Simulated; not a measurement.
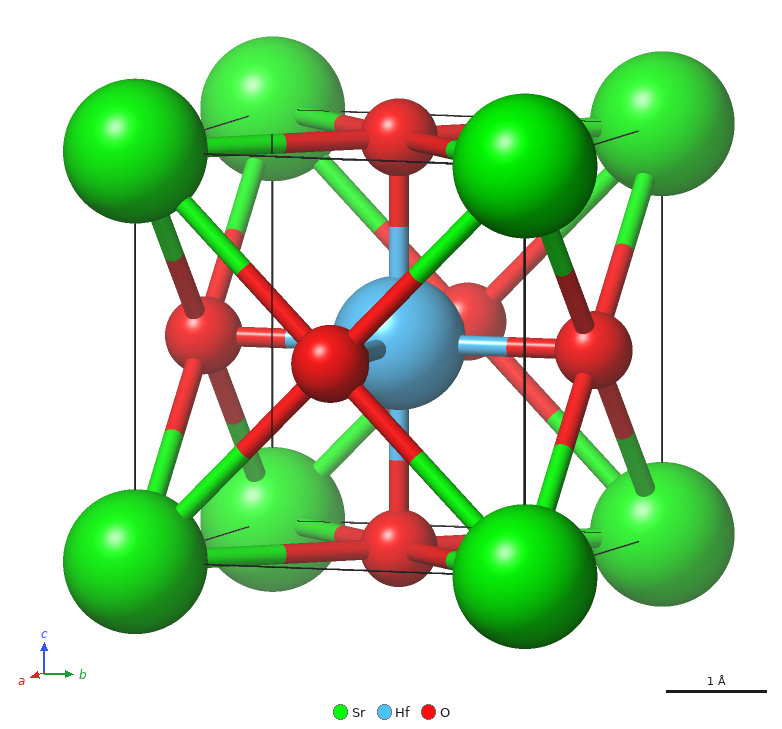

The crystal in a ball-and-stick representation, seen slightly off an axis. The frame is the conventional unit cell; atoms at its boundary are shown with their periodic copies.

**Work out the formula from the picture.**

SrHfO₃. The cell holds 1 Sr, 1 Hf, 3 O, counting shared atoms by their share.

**What lattice type does the structure have?**

Primitive cubic.

**Determine the space group.**

Pm-3m (No. 221), with Sr on 1a, Hf on 1b and O on 3c.

**What is the name of this structure type?**

Cubic perovskite.

**What surrounds each Hf atom?**

Each Hf has six O in an octahedral arrangement at about 2.1 Å.

**What is the topology of the bonding, in broad terms?**

The bonds build a three-dimensional framework.

The structure was taken from a structure as deposited in the Crystallography Open Database. The geometry comes from a coarse first relaxation with the program, DFT PBE, scalar-relativistic, plane waves, PAW.

Cost: the PBE cell relaxation behind this (5 atoms in its input) took 3.9 s on 4 threads of Arm Neoverse V1, with a peak memory of 0.41 GiB. The host was shared, so the time is rough. The program was a development build.
